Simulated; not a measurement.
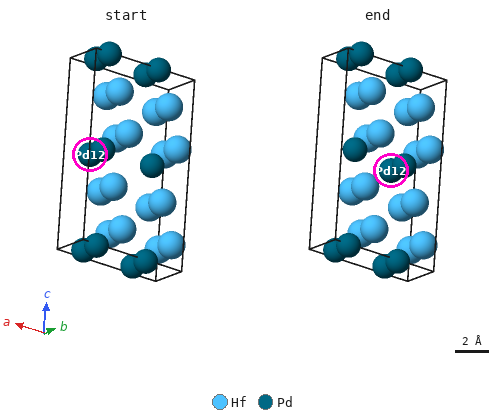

The two relaxed end points of a path for a defect cell of composition Hf16Pd7 with a Pd vacancy (23 atoms in the cell). Style: spheres-only. Shown: the simulation cell (origin moved), from a free direction. The moving atom is ringed, with any periodic copies.

Computed with DFT, PAW plane waves, PBE.

Set-up: plane-wave cutoff 420 eV; k-point mesh 2 × 2 × 2; Fermi-Dirac smearing 0.05 eV; 5 movable images; climbing image; force threshold 0.05 eV/Å; iteration limit 40.

Start:
```xyz
23
Lattice="0.0000 6.5506 0.0000 6.5506 0.0000 0.0000 3.2753 3.2753 -11.1437" Properties=species:S:1:pos:R:3 pbc="T T T"
Hf    1.6207    1.6182   -1.7346
Hf    3.2739    3.2715   -3.7926
Pd    8.1869    8.1844   -5.5724
Hf    3.2739    3.2714   -7.3095
Hf    4.8960    4.8936   -9.4116
Pd    3.2740    6.5470   -0.0008
Hf    4.9272    1.6182   -1.7344
Hf    6.5492    3.2714   -3.8275
Pd    4.9117    8.1844   -5.5738
Hf    6.5493    3.2714   -7.3187
Hf    8.2025    4.8935   -9.4115
Pd    6.5490    3.2714   -0.0011
Hf    1.6207    4.9248   -1.7344
Hf    3.2740    6.5468   -3.8276
Pd    8.1869    4.9092   -5.5737
Hf    3.2739    6.5468   -7.3186
Hf    4.8960    8.1999   -9.4116
Pd    3.2739    3.2714   -0.0015
Hf    4.9271    4.9247   -1.7346
Hf    6.5492    6.5468   -3.8366
Pd    4.9116    4.9091   -5.5726
Hf    6.5493    6.5468   -7.3534
Hf    8.2025    8.2000   -9.4117
```

End:
```xyz
23
Lattice="0.0000 6.5506 0.0000 6.5506 0.0000 0.0000 3.2753 3.2753 -11.1437" Properties=species:S:1:pos:R:3 pbc="T T T"
Hf    1.6210    1.6511   -1.7370
Hf    3.2748    3.2729   -3.8305
Pd    8.1876    8.1858   -5.5748
Hf    3.2746    3.2729   -7.3213
Hf    4.8965    4.9264   -9.4154
Pd    3.2747    6.5484   -0.0045
Hf    4.9280    1.6511   -1.7367
Hf    6.5499    3.2729   -3.8393
Pd    4.9125    8.1860   -5.5770
Hf    6.5501    3.2728   -7.3566
Hf    8.2033    4.9262   -9.4150
Pd    6.5499    6.5484   -0.0040
Hf    1.6212    4.8948   -1.7368
Hf    3.2747    6.5482   -3.7953
Pd    8.1876    4.9106   -5.5765
Hf    3.2745    6.5482   -7.3128
Hf    4.8966    8.1702   -9.4151
Pd    3.2747    3.2729   -0.0041
Hf    4.9279    4.8949   -1.7368
Hf    6.5500    6.5481   -3.8304
Pd    4.9121    4.9107   -5.5755
Hf    6.5501    6.5482   -7.3214
Hf    8.2033    8.1702   -9.4154
```

> What barrier does the band find between them, and by what path?

The two ends have the same energy, and the highest point, image 3, lies 2.58 eV above the start. It is a vacancy jump: a nearby atom moves into the empty site and leaves its own site empty. A Pd atom travels furthest, 3.27 Å from end to end, along −a, on a straight line. At the highest image its nearest neighbour (Hf) is 2.58 Å away, against 2.89 Å at the start, and the surrounding atoms stand up to 0.22 Å off the mean of their end positions. The band converged in 5 iterations. The largest component of the band force went from 2.6 to 0.032 eV/Å. The climbing image converged on the top of the path. Its curvatures weren't checked.

Energies of the converged images:

| image | path (Å) | E (eV) |
| --- | --- | --- |
| 0 | 0.00 | 0.000 |
| 1 | 0.58 | 0.446 |
| 2 | 1.15 | 1.736 |
| 3 | 1.73 | 2.580 |
| 4 | 2.31 | 1.736 |
| 5 | 2.88 | 0.446 |
| 6 | 3.46 | 0.000 |

The geometry at the top of the path:

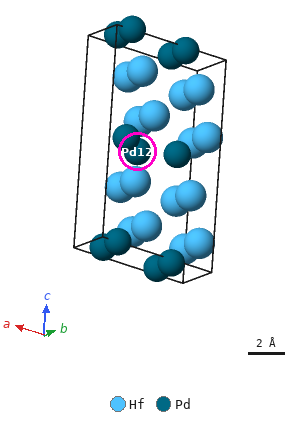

Limits of the set-up: the k-point mesh may be coarse for a cell with partly filled bands; the periodic images lie only 6.6 Å apart, so the values are limited by the cell's size.

The run took 24 min on 4 threads of Arm Neoverse V1, with other jobs on the host, peak memory 5.4 GiB.
